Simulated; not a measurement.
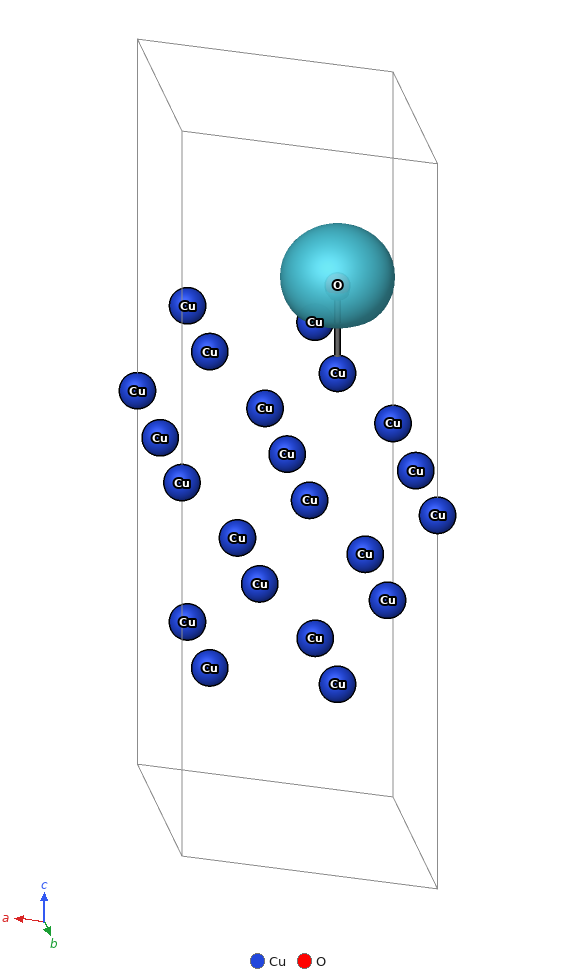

Cu16O (slab). Isosurface of the ELF at 0.55 (cyan), seen at an oblique angle. Only the valence region is drawn (cores and ρ < 0.01 e/Å³ removed). Sticks mark near contacts.

Computed without spin polarisation.

Theory: DFT PBE+D3(BJ), scalar-relativistic, plane waves, PAW.

### Identify the bonds, lone pairs and shells in this picture.

At this value the surface marks out one region wrapped around O (its valence shell), counted in one cell of 17 atoms. Counts are for one cell; the picture repeats the cell along the surface.

Values along some short contacts:
Cu–O (1.73 Å): the ELF peaks at about 0.80 in the valence shell of O, 0.5 Å from its nucleus, and is about 0.30 at the midpoint.

### Metal or insulator at this level of theory?

It is metallic or semimetallic at this level of theory: no gap opens.

Cost: the PBE+D3(BJ) relaxation behind this (17 atoms in its input) needed 3.6 min of wall time on 4 threads of Arm Neoverse V1, with a peak memory of 2.3 GiB. The host was shared with other jobs. The program was a development build.
